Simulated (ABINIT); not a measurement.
System: fluorite-type ZrO₂, space group Fm-3m (No. 225), 3 atoms in the primitive cell.

Space group Fm-3m (No. 225). a = 5.090 Å, b = 5.090 Å, c = 5.090 Å, α = 90.00°, β = 90.00°, γ = 90.00°
```csv
atom,site,symmetry,x,y,z
Zr,4a,m-3m,0.0000,0.0000,0.0000
O,8c,-43m,0.2500,0.2500,0.7500
```

ABINIT 10.8.3 (patched build); TB-mBJ, JTH PAW LDA v2.0, no spin polarisation, no spin-orbit coupling, 9×9×9 k mesh, 762 eV cutoff.

Predict the main features of the band structure. The path is Γ–X–W–K–Γ–L–U–W–L–K.

An insulator. The gap along this path is 4.52 eV and indirect, from the valence-band top at X to the conduction-band bottom at Γ; the smallest direct gap is 4.97 eV, at Γ. The top valence level at X is a single band, not degenerate (spin aside). The top valence band spans 1.5 eV and the lowest conduction band 1.0 eV. The direct gaps are 5.08 eV at X, 5.47 eV at K and 6.59 eV at L.

The constant c of TB-mBJ comes from the pseudo density here, which moves gaps by up to 0.3 eV between sets of potentials. The PAW data sets were made with another functional. The usual form of ZrO2 is monoclinic (baddeleyite).

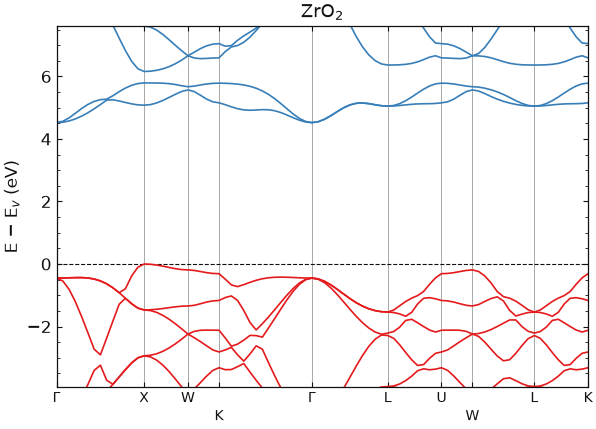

Band structure. Energies are counted from the top of the valence band. The path runs straight from each named point to the next.

Run time: the TB-mBJ band structure behind this (3 atoms in its input) needed 15 min of wall time on one thread of Arm Neoverse N1. Command: `abinit run.abi > log 2>&1`. The host was shared with other jobs, which can slow a run.
